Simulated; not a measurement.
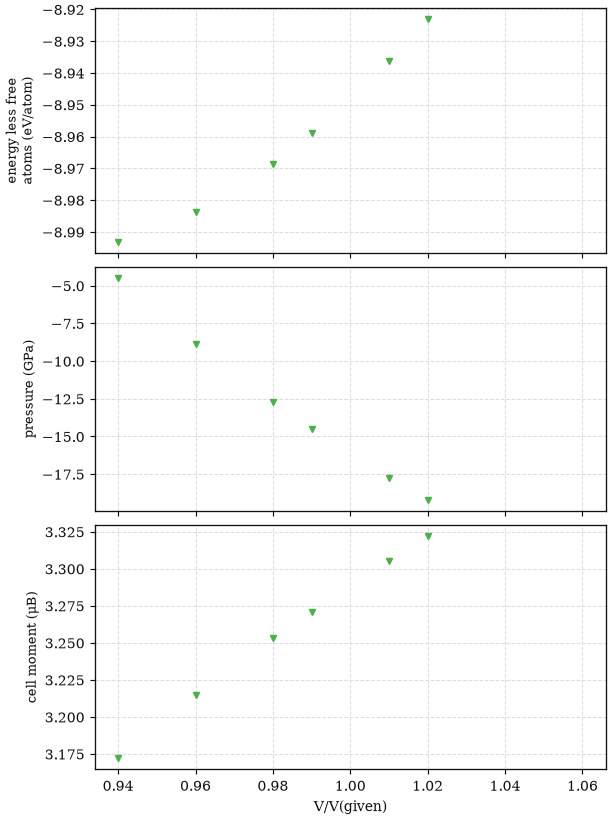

The plot gives the computed energy less free atoms, pressure and cell moment against V/V(given) for Co, space group P6_3/mmc (No. 194).

Cell as given: a = 2.519 Å, b = 2.519 Å, c = 4.091 Å, α = 90.00°, β = 90.00°, γ = 120.00°; 2 atoms.

Method: periodic Kohn-Sham DFT of a crystal at fixed atoms, scaled to the stated factor times the given cell; pressure positive in compression, energy less spherical unpolarised free atoms. Level: PBEsol, collinear spin. The state reached is ferromagnetic.

method all-electron LAPW; relativity scalar; k mesh 19×19×10; occupations Fermi–Dirac; smearing width 0.05 eV; basis error target 0.5 (meV/atom); nucleus Gaussian.

V(given) is 11.24 Å³/atom.

The points at V/V(given) 1.04 and 1.06 are left out of the plot. What values does the calculation give there?

| V/V(given) | energy less free atoms (eV/atom) | pressure (GPa) | cell moment (μB) |
| --- | --- | --- | --- |
| 1.04 | −8.8943 | −21.9 | 3.353 |
| 1.06 | −8.8619 | −24.3 | 3.379 |

Keep in mind: the volumes run don't bracket the minimum of the energy, so any equilibrium value is extrapolated; the moment on Co can depend on the start; the atomic fractions, and in a volume scan the shape, are frozen while scaling, which makes layered, chain and framework solids too stiff.

Time and hardware: 8 timed runs behind this (inputs of 2 atoms) took 1.9 to 2.1 min of wall time each (median 1.9 min), on one thread of Arm Neoverse V1 or Arm Neoverse V2. Launch command: `dft run input.yaml --threads 1 --pin off --max-ram 3072MiB --backend cpu --events-out ev --progress --plain --runs-dir out`. The hosts were shared with other jobs. The program was a development build.
